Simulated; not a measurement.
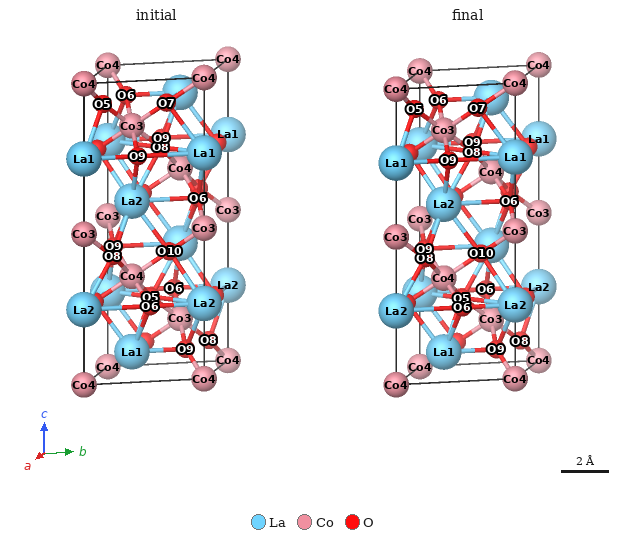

The structure of crystalline LaCoO$_{3}$ (set up in R-3c) before (left) and after (right) a relaxation, at one scale.

The picture is a ball-and-stick view of the conventional cell (3 times the calculation's cell), seen slightly off an axis. Lengths and directions refer to the drawn axes.

The run lets cell and atoms move.

The calculation used an electronic-structure code, Kohn-Sham DFT of a periodic cell, PBEsol with D3(BJ), built-in PAW.

Input file:
```yaml
crystal:
  lattice:
    - [2.7106652673, 1.5650033217, 4.3284811391]
    - [-2.7106652673, 1.5650033217, 4.3284811391]
    - [0.0, -3.1300066435, 4.3284811391]
  atoms:
    - { symbol: La, position: [0.75, 0.75, 0.75] }
    - { symbol: La, position: [0.25, 0.25, 0.25] }
    - { symbol: Co, position: [0.5, 0.5, 0.5], spin: 2.0 }
    - { symbol: Co, position: [0.0, 0.0, 0.0], spin: 2.0 }
    - { symbol: O, position: [0.69785, 0.25, 0.80215] }
    - { symbol: O, position: [0.25, 0.80215, 0.69785] }
    - { symbol: O, position: [0.80215, 0.69785, 0.25] }
    - { symbol: O, position: [0.30215, 0.75, 0.19785] }
    - { symbol: O, position: [0.75, 0.19785, 0.30215] }
    - { symbol: O, position: [0.19785, 0.30215, 0.75] }
hamiltonian:
  xc: pbesol
  pseudopotentials: { kind: paw }
  dispersion: d3bj
magnetization:
  spin_polarized: true
kpoints:
  mp_grid: { grid: [6, 6, 6] }
scf:
  occupations: { method: fermi_dirac, width: 0.05 }
output:
  forces: true
  stress: true
relax:
  f_tol: 0.01
  max_steps: 40
  cell: { stress_tol: 0.05 }
```

Launched with:
```bash
dft run input.yaml --threads 4 --pin off --max-ram 11264MiB --backend cpu --events-out ev --progress --plain --runs-dir out
```

> What changed between the two?

Over 6 accepted moves (8 points after the start) the energy falls by 7.9 meV per atom. The largest force component goes from 0.025 to under 0.0001 eV/Å. Pressure: −5.54 GPa at the start and −0.01 GPa at the end. The SCF was repeated twice at an unchanged geometry on a basis and grid sized afresh for the cell, which shifted the energy by 1.6 meV per atom at most. The largest moves relative to the cell, 0.025 Å, are those of O5, O6, O7, O8, O9 and O10. O10 goes along −a. Co and La stay in place. The drawn cell changes as follows: a = b 5.421 → 5.368 Å (−1.0 %), c 12.985 → 12.742 Å (−1.9 %); the volume changes by −3.8 %. Among the contacts that change: La1–Co3 3.246 → 3.185 Å, La1–O10 2.428 → 2.379 Å, La1–O5 2.686 → 2.647 Å, La1–Co3 (another image) 3.312 → 3.276 Å. The space group stays R-3c (No. 167). The program noted that the starting moments weren't kept.

Time and hardware: the PBEsol+D3(BJ) cell relaxation behind this (10 atoms in its input) took 2.5 min (wall time) on 4 threads of Intel Xeon at 2.7 GHz, with a peak memory of 0.79 GiB. The host was shared with other jobs. The program was a development build.
